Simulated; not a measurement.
A structure file:

```
W Se
1.0
     3.18179    0.00000    0.00000
    -1.59089    2.75551    0.00000
     0.00000    0.00000   17.05899
W Se
1 2
Cartesian
  0.0000 0.0000 8.5295
  0.0000 1.8370 10.2399
  0.0000 1.8370 6.8191
```

Q: Say what kind of structure these coordinates give.

A: Chemical formula WSe₂. Atoms per cell: 3 (1 W, 2 Se). The coordination shell of W holds six Se in a trigonal prismatic arrangement at 2.51 Å. Se sits among three W in a trigonal pyramidal arrangement at 2.51 Å. Some metal-metal contacts may not be counted. The contacts within bonding distance build WSe2 layers parallel to (001).

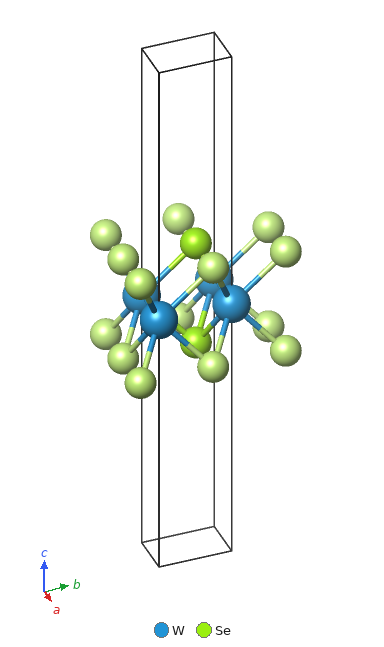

Ball-and-stick drawing of the structure, looking slightly off an axis. The frame is the simulation cell; atoms at its boundary are shown with their periodic copies. The first bonded neighbours in the surrounding cells are also shown, in fainter colours. Colours: tungsten blue, selenium green.

Provenance: a structure listed in the Materials Project. It was relaxed with DFT r2SCAN, scalar-relativistic, plane waves, PAW under a constraint or pressure on the cell, so some stress remains.

Run time: the r2SCAN cell relaxation behind this (3 atoms in its input) took 1.9 min (wall time) on one thread of Intel Xeon Platinum 8259CL (Skylake/Cascade Lake), with a peak memory of 0.78 GiB. The host was shared, so the time is rough. The program was a development build.
